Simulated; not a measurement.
Consider Mg$_{8}$O$_{8}$F (cell with a defect).

Input

```
crystal:
  lattice:
    - [0.0, 4.058, 4.058]
    - [4.058, 0.0, 4.058]
    - [4.058, 4.058, 0.0]
  atoms:
    - { symbol: Mg, position: [0.0, 0.0, 0.0] }
    - { symbol: O, position: [0.25, 0.25, 0.25] }
    - { symbol: Mg, position: [0.0, 0.0, 0.5] }
    - { symbol: O, position: [0.25, 0.25, 0.75] }
    - { symbol: Mg, position: [0.0, 0.5, 0.0] }
    - { symbol: O, position: [0.25, 0.75, 0.25] }
    - { symbol: Mg, position: [0.0, 0.5, 0.5] }
    - { symbol: O, position: [0.25, 0.75, 0.75] }
    - { symbol: Mg, position: [0.5, 0.0, 0.0] }
    - { symbol: O, position: [0.75, 0.25, 0.25] }
    - { symbol: Mg, position: [0.5, 0.0, 0.5] }
    - { symbol: O, position: [0.75, 0.25, 0.75] }
    - { symbol: Mg, position: [0.5, 0.5, 0.0] }
    - { symbol: O, position: [0.75, 0.75, 0.25] }
    - { symbol: Mg, position: [0.5, 0.5, 0.5] }
    - { symbol: O, position: [0.75, 0.75, 0.75] }
    - { symbol: F, position: [0.8743578, 0.8776835, 0.3678064], spin: 1.0 }
magnetization:
  spin_polarized: true
basis:
  ecutwfc: 420.0
kpoints:
  mp_grid: { grid: [2, 2, 2] }
hamiltonian:
  xc: pbe
  pseudopotentials: { kind: paw, paw: { folder: soft_1 } }
scf:
  occupations: { method: fermi_dirac, width: 0.05 }
  lower_state_search: "off"
relax:
  f_tol: 0.08
  max_steps: 25
  adjacent_minimum: "off"
output:
  write_density: true
  write_potential: true
  elf: true
  volumetric_format: npy
```

Launched as:

```sh
dft run input.yaml --threads 2 --pin off --max-ram 5120MiB --backend cpu --events-out ev --progress --plain --runs-dir out
```

The fields are those of the relaxed geometry.

PAW files of the earlier set (soft_1); the program warned that a starting moment wasn't kept; spin-polarised, but the moments vanished.

Method: DFT PBE, scalar-relativistic, plane waves, PAW.

What will maps of the valence pseudo-density and electron localisation function show?

Mg–O (1.96 Å): the density is about 0.47 e/Å³ at the midpoint; the ELF peaks at about 0.85 in the valence shell of O, 0.7 Å from its nucleus, and is about 0.40 at the midpoint (an ionic contact with no shared pair).
Mg–O (1.98 Å): ρ is about 0.45 e/Å³ halfway; the ELF peaks at about 0.85 in the valence shell of O, 0.6 Å from its nucleus, and is about 0.35 at the midpoint; a largely ionic contact.

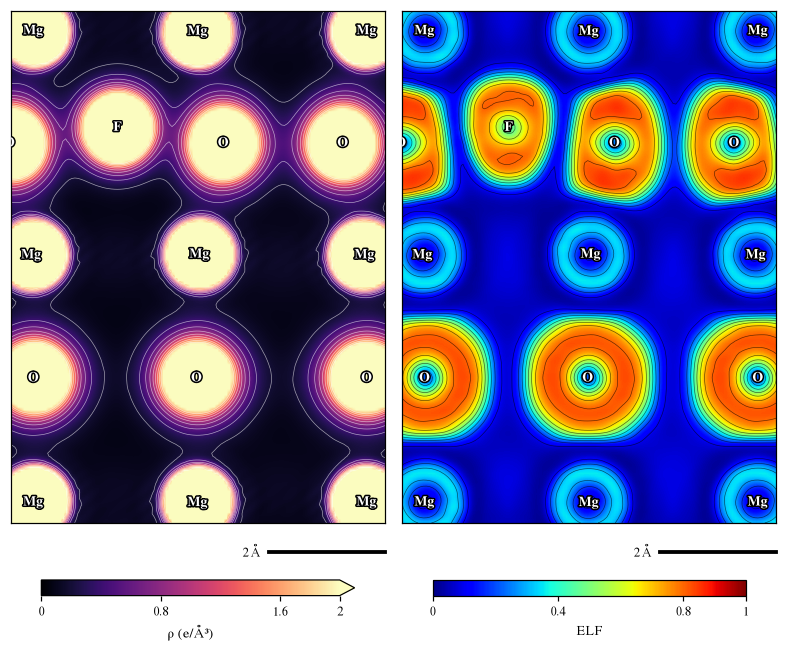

Computed valence pseudo-density and electron localisation function on the (101̄) plane of the calculation cell, in this order. 

In a PAW calculation such maps are meaningful between the atoms, not at the nuclei.

Run time: the PBE relaxation behind this (17 atoms in its input) took 98 s of wall time on 2 threads of Arm Neoverse V1, with a peak memory of 0.5 GiB. The host was shared, so the time is rough. The program was a development build.
